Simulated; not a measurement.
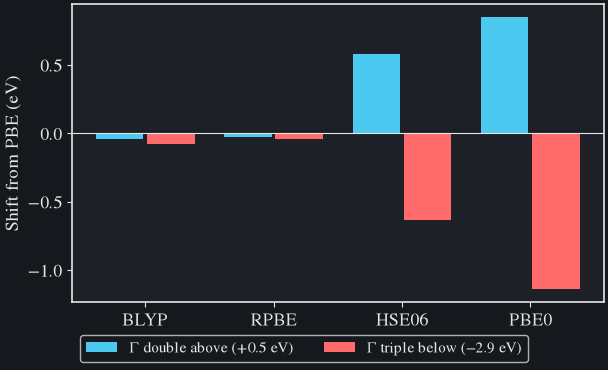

Levels near the Fermi level of CsCl-type TiPd, space group Pm-3m, 2 atoms in the cell (cubic a = 3.180 Å), a metal, by five methods on one cell, as shifts from PBE. Each level is counted from the Fermi level of its run and named by k point, degeneracy (spin aside) and side; the legend gives its PBE energy.

**Which method departs most from PBE, and how?**

PBE0: it moves Γ double above by +0.85 eV and Γ triple below by −1.14 eV. Exact exchange pushes filled levels down from the Fermi level and so widens the occupied bands.

```csv
method,Γ double above (eV),Γ triple below (eV)
BLYP,0.45,−3.01
PBE,0.50,−2.94
RPBE,0.47,−2.98
HSE06,1.08,−3.57
PBE0,1.34,−4.07
```

Settings. BLYP: built-in PAW, 8×8×8 k mesh, 420 eV cutoff, Fermi-Dirac smearing of 0.05 eV. PBE: built-in PAW, 8×8×8 k mesh, 420 eV cutoff, Gaussian smearing of 0.013 eV. RPBE: built-in PAW, 8×8×8 k mesh, 420 eV cutoff, Fermi-Dirac smearing of 0.05 eV. HSE06: built-in PAW, 5×5×5 k mesh in the self-consistent step, 420 eV cutoff, Fermi-Dirac smearing of 0.05 eV. PBE0: built-in PAW, 5×5×5 k mesh in the self-consistent step, 420 eV cutoff, Fermi-Dirac smearing of 0.05 eV. No run carries moments or holds spin-orbit coupling.

BLYP, RPBE, HSE06 and PBE0: the PAW data sets were made with another functional. BLYP, PBE and RPBE: with so many states at the Fermi level a magnetic or distorted state may lie lower. BLYP, PBE and RPBE: the k mesh is thin for a metal, so its Fermi level is uncertain. HSE06 and PBE0: the k mesh is coarse, so the values aren't converged, least of all with exact exchange. PBE0: unscreened exact exchange wrongly thins out the states at the Fermi level of a metal. The meshes or smearings differ, which moves the Fermi levels.

Run times: 5 timed runs behind this (inputs of 2 atoms) took 0.29 to 17 s of wall time each (median 0.63 s), on 2 threads of AMD EPYC 9R45 (Zen 5) or Arm Neoverse V1. For example: PBE single point, 0.29 s; RPBE band structure, 0.59 s; BLYP band structure, 0.63 s. Launch command: `dft run input.yaml --threads 2 --pin off --max-ram 5632MiB --backend cpu --events-out ev --progress --plain --runs-dir out`. The times give a sense of scale, and aren't a controlled comparison. The hosts were shared, and the program was a development build.
